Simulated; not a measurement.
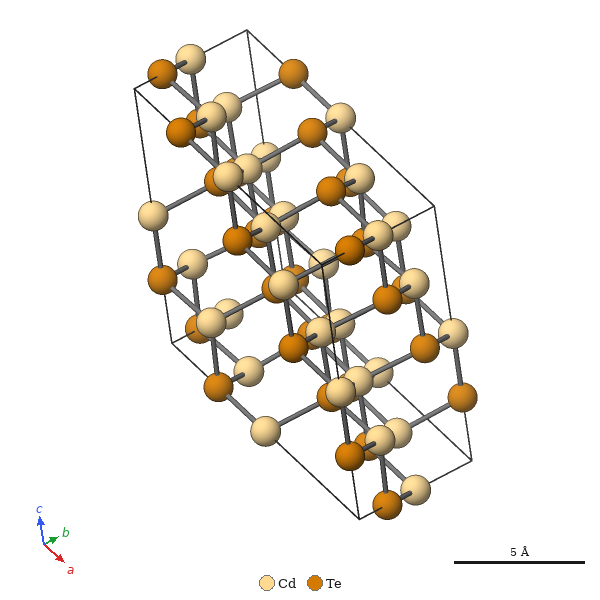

This ball-and-stick model is shown slightly off an axis. The outline marks the supercell. The host is CdTe, in a cell of 32 sites, and the cell is neutral.

**What defect is present?**

A cadmium vacancy. Around the empty site lie four Te at about 2.7 Å.

Computational set-up: unnamed code, DFT PBE, scalar-relativistic, plane waves, PAW, plane waves up to 420 eV, 2×2×2 k-mesh, Gaussian smearing of 0.02 eV, collinear spins.

**Does a spin moment come with the defect?**

Yes, a net moment of 2.0 μB per cell in this solution.

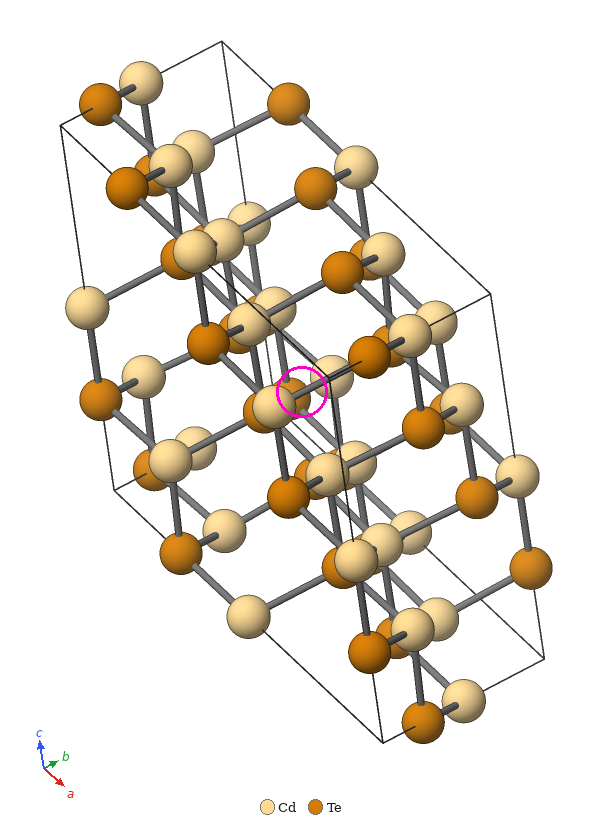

The same cell with a ring at the defect's site.

The atoms were relaxed in the host's cell with DFT PBE, scalar-relativistic, plane waves, PAW.

The PBE relaxation behind this (31 atoms in its input) took 6.2 min of wall time on 8 threads of Arm Neoverse V2, with a peak memory of 12 GiB. The machine was shared, and the program was a development build.
